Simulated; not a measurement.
# Ta2N: 5 runs along one coordinate

System: Ta2N (P-3m1, 3 atoms in the cell).
Method: DFT PBE, scalar-relativistic, plane waves, PAW, no spin polarisation.

The 5 runs differ only in the geometry, by a strain of the cell at fixed fractional positions. Against run 3, the strain is εxx = η and εyy = η. The structure derives from a Materials Project entry.

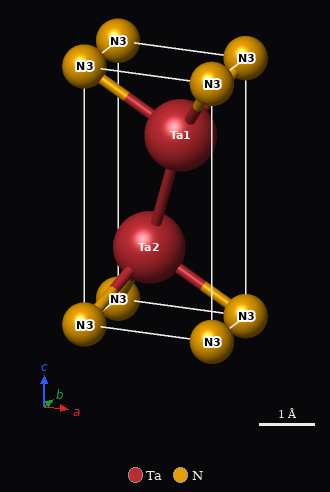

Figure 1. The structure of run 3 (ball-and-stick view of the cell of the calculation, seen slightly off an axis; atoms are numbered from 1 in the order of the input). An atom can appear more than once, as a periodic image.

**Input of run 3**
```yaml
crystal:
  lattice:
    - [3.1011400595, 0.0, 0.0]
    - [-1.5505700297, 2.6856660722, 0.0]
    - [0.0, 0.0, 4.7598427878]
  atoms:
    - { symbol: Ta, position: [0.6666666667, 0.3333333333, 0.7449050326] }
    - { symbol: Ta, position: [0.3333333333, 0.6666666667, 0.2550949674] }
    - { symbol: "N", position: [0.0, 0.0, 0.0] }
basis:
  ecutwfc: 420
kpoints:
  mp_grid: { grid: [18, 18, 10] }
hamiltonian:
  xc: pbe
scf:
  occupations: { method: gaussian, width: 0.15 }
output:
  forces: true
  stress: true
  eigenvalues: true
```

Command:
```bash
dft run input.yaml --threads 2 --pin off --max-ram 5120MiB --backend cpu --events-out ev --progress --plain --runs-dir out
```

Lattice vectors (Å) and fractional positions of run 3:
```
   3.101140    0.000000    0.000000
  -1.550570    2.685666    0.000000
   0.000000    0.000000    4.759843
Ta  0.666667  0.333333  0.744905
Ta  0.333333  0.666667  0.255095
N   0.000000  0.000000  0.000000
```

Run 2 differs from it as follows:
```diff
-    - [3.1011400595, 0.0, 0.0]
-    - [-1.5505700297, 2.6856660722, 0.0]
+    - [3.023611558, 0.0, 0.0]
+    - [-1.511805779, 2.6185244204, 0.0]
```

**Results, with one run withheld**

| run | strain parameter η (%) | free energy per atom, from the lowest run given (meV) | pressure (GPa) |
| --- | --- | --- | --- |
| 1 | −5.0000 | 207.35 | 47.49 |
| 2 | −2.5000 | ? | ? |
| 3 | 0.0000 | 0.00 | 7.67 |
| 4 | 2.5000 | 9.19 | −6.02 |
| 5 | 5.0000 | 75.99 | −16.62 |

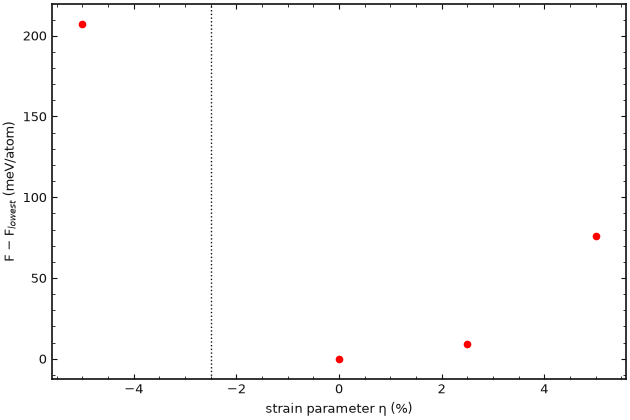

Figure 2. Free energy per atom of the runs given; the dotted line marks run 2.

Fit the runs given and predict run 2.

A quadratic polynomial in the coordinate, fitted to the 4 runs given, misses them by at most 3.85 meV per atom. With x = η − 0.6250, it reads F = −3.0283 − 5.9804 x + 5.5706 x² (meV per atom). At run 2 it gives 70.06 meV per atom, and the run itself gives 61.06. The fit has its minimum at η = 1.1618 %. The fit misses that run by 9.00 meV per atom.

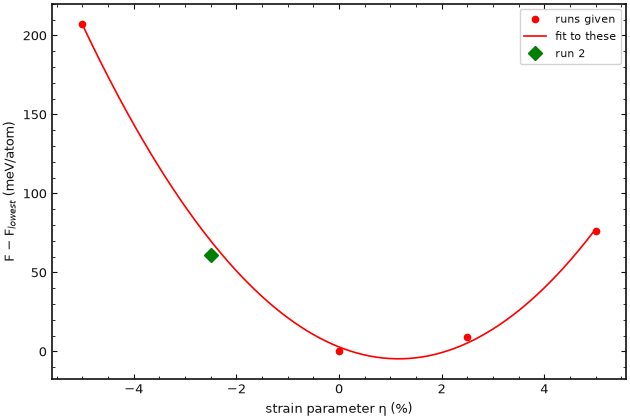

Figure 3. The fit and the withheld run.

**Output, shortened to warnings, some set-up lines, iterations and results (run 2)**
```
Basis set: ecut = 420 eV, 723 PW (Γ), exchange–correlation on 48×48×64 points (8 copies of the dense FFT grid, shifted against one another)
Symmetry: 12 space group operations
k-points: 330 of 3240
Initial density: superposition of atomic densities (neutral atoms: chi_scale 0, normalization atom), corrected by the library's trained network
[...]
SCF iter   1: F=—  HF=-20250.706594 eV  |F-HF|=—  |Δ(HF+E_count)|=         —  Δρ=5.86e-3  dr2=1.90e-2  ethr=1.77e-3  ⟨swp⟩=5.0  Hψ=28841  notcnv=0
SCF iter   2: F=—  HF=-20250.703965 eV  |F-HF|=—  |Δ(HF+E_count)|=   2.63e-3  Δρ=3.69e-3  dr2=7.49e-3  ethr=6.13e-5  ⟨swp⟩=1.0  Hψ=9240  notcnv=0
SCF iter   3: F=—  HF=-20250.702484 eV  |F-HF|=—  |Δ(HF+E_count)|=   1.48e-3  Δρ=9.91e-4  dr2=7.13e-4  ethr=2.42e-5  ⟨swp⟩=2.0  Hψ=7704  notcnv=0
SCF iter   4: F=—  HF=-20250.702326 eV  |F-HF|=—  |Δ(HF+E_count)|=   1.59e-4  Δρ=2.84e-4  dr2=2.19e-5  ethr=2.30e-6  ⟨swp⟩=2.0  Hψ=8974  notcnv=0
SCF iter   5: F=—  HF=-20250.702304 eV  |F-HF|=—  |Δ(HF+E_count)|=   2.13e-5  Δρ=5.08e-5  dr2=9.56e-7  ethr=7.07e-8  ⟨swp⟩=2.0  Hψ=8690  notcnv=0
SCF iter   6: F=-20250.702304 eV  HF=-20250.702304 eV  |F-HF|=1.22e-8  |Δ(HF+E_count)|=   9.36e-8  Δρ=1.27e-5  dr2=5.30e-8  ethr=3.23e-10  ⟨swp⟩=7.1  Hψ=30124  notcnv=0
SCF 1 converged in 6 iterations: F = -20250.702304 eV  dr2 = 5.30e-8
SCF converged after 6 iterations
Free energy (F): -20250.702304 eV
Harris-Foulkes:  -20250.702304 eV  (|F-HF|=1.22e-8)
Internal energy: -20250.689362 eV  (E = F + TS)
E sigma→0 (E₀):  -20250.695833 eV
Entropy (-TS):   -0.012942 eV (-4.314 meV/atom)
Fermi energy:    21.371334 eV
--- Per-component energies (eV) ---
  E_band       = -126.506516
  E_kinetic    = 873.715799
  E_local      = -1148.745955  (includes V_loc(G=0)·N_el)
  E_nonlocal   = 75.522477
  E_hartree    = 405.035999
  E_xc         = -501.026154
  E_vxc        = -489.874173  (∫ρ·V_xc dr)
  E_paw        = -16922.091922  (= ΣΔE_a)
  E_vpaw       = -247.197331  (= ΣTr[D̂ρ^β])
  E_aug_tail   = 0.000430  (compensation charges beyond the density's cutoff)
  E_ewald      = -3033.100036
  E_smearing   = -0.012942  (= −TS)
  E_closure    = 0.000000  (closes the sum)
  Σ components = -20250.702304   (vs F -20250.702304, Δ=0.00e0)
--- Forces (eV/Å), atoms counted from 1 ---
  atom   1  Ta     0.00000000     0.00000000    -0.47965238
  atom   2  Ta    -0.00000000     0.00000000     0.47965238
  atom   3  N      0.00000000    -0.00000000     0.00000000
  max |Σ_I F_I| component: 1.31e-31 eV/Å
--- Stress (GPa, compression-positive) ---
       25.106133       0.000000       0.000000
        0.000000      25.106133       0.000000
        0.000000       0.000000      25.420495
  P = ⅓ Tr σ = 25.2109 GPa (252.109 kbar)
```

Notes: Spin–orbit coupling is left out, which matters for Ta. The cell holds an odd number of electrons but the run has no spin polarisation.

Cost: 5 timed runs behind this (PBE single point; inputs of 3 atoms) took 1.8 to 2.1 s of wall time each (median 2 s), on 2 threads of AMD EPYC 9R45 (Zen 5). The hosts were shared, and the program was a development build.
